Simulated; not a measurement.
The coordinates of a crystal:

Space group F-43m (No. 216). a = 5.960 Å, b = 5.960 Å, c = 5.960 Å, α = 90.00°, β = 90.00°, γ = 90.00°
| atom | site | symmetry | x | y | z |
| --- | --- | --- | --- | --- | --- |
| In | 4a | -43m | 0.0000 | 0.0000 | 0.0000 |
| Sb | 4c | -43m | 0.2500 | 0.7500 | 0.7500 |

Characterise the structure given above.

Answer. The structure is one of InSb. The structure has F-43m (No. 216) symmetry and a face-centred cubic lattice. This arrangement goes by the name zinc blende (sphalerite type). Counting shared atoms by their share gives 4 In, 4 Sb, or 8 atoms. Each In atom has four Sb in a tetrahedral arrangement at 2.58 Å around it. Each Sb has four In in a tetrahedral arrangement at 2.58 Å. The bonds build a three-dimensional framework.

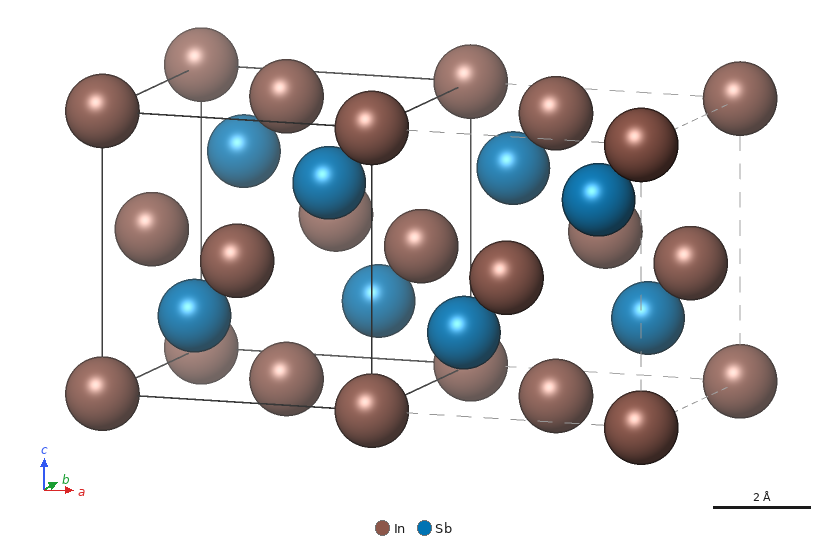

Figure: spheres-only view slightly off an axis. The solid box is one conventional unit cell, and 2×1×1 cells are shown.

Provenance: a structure as deposited in the Crystallography Open Database. The cell was then strained or its atoms displaced on purpose. It was run through an electronic-structure code as a DFT input.

At this level of theory the run's own cell isn't at rest (compressed, at 26 GPa), so its distances can differ from those at equilibrium, the more so the softer the solid.

Time and hardware: the PBE single point behind this (2 atoms in its input) took 4.3 s of wall time on one thread of Intel Xeon Platinum 8488C (Sapphire Rapids), with a peak memory of 0.42 GiB. Launch command: `dft run input.yaml --threads 1 --pin off --max-ram 2560MiB --backend cpu --events-out ev --progress --plain --runs-dir out`. The host was shared with other jobs. The program was a development build.
